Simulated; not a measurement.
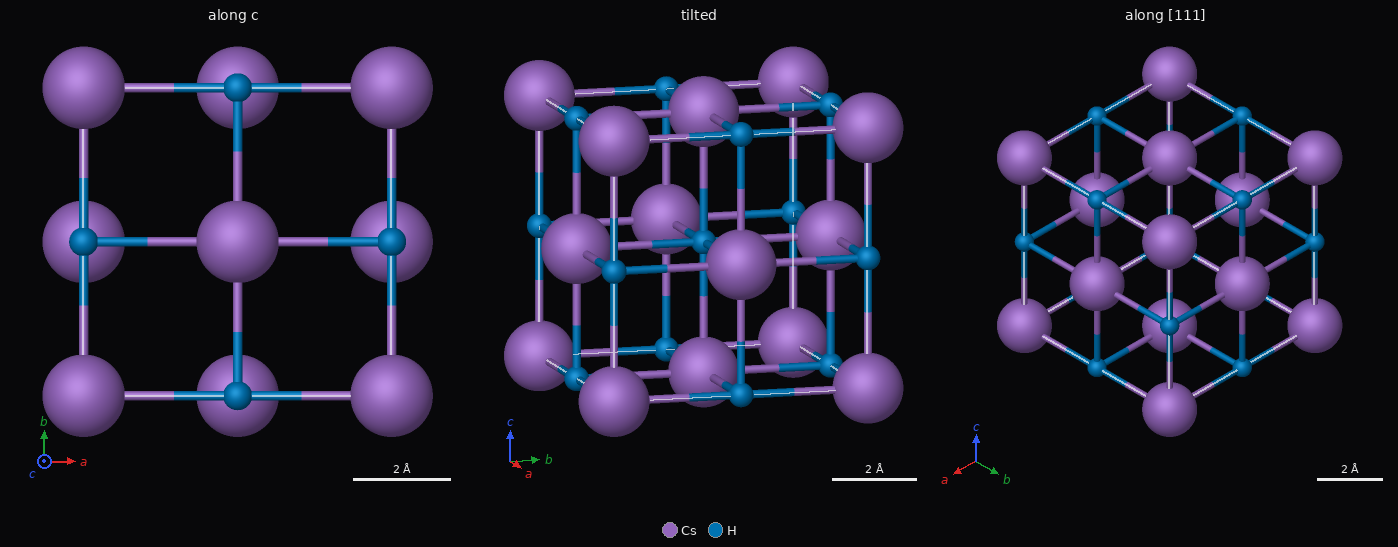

The figure gives a ball-and-stick picture of the atoms, viewed along the c axis, slightly off an axis and along [111]. Thin lines show the conventional unit cell, with boundary atoms drawn in all their periodic places.

The box has a = 6.38 Å, b = 6.38 Å, c = 6.38 Å, α = 90.00°, β = 90.00°, γ = 90.00°.

Bonding distances used: Cs–H up to 3.68 Å (cut-off distances).

Determine the stoichiometry.

CsH. The cell holds 4 Cs, 4 H, counting shared atoms by their share.

Identify the Bravais lattice.

Face-centred cubic.

What structure family is shown?

Rock salt (NaCl type).

What does the coordination shell of H look like?

Six Cs in an octahedral arrangement at about 3.2 Å.

Does the bonding give isolated units, chains, sheets or a framework?

The bonds build a three-dimensional framework.

The structure comes from a structure as deposited in the Crystallography Open Database. Earlier steps of the study may have refined or changed the cell and positions. It was the input of a calculation with the program.

Run time: a run of the PBE single point behind this (2 atoms in its input) took 0.43 s of wall time on 4 threads of Arm Neoverse V1, with a peak memory of 0.3 GiB. The host was shared, so the time is rough. The program was a development build.
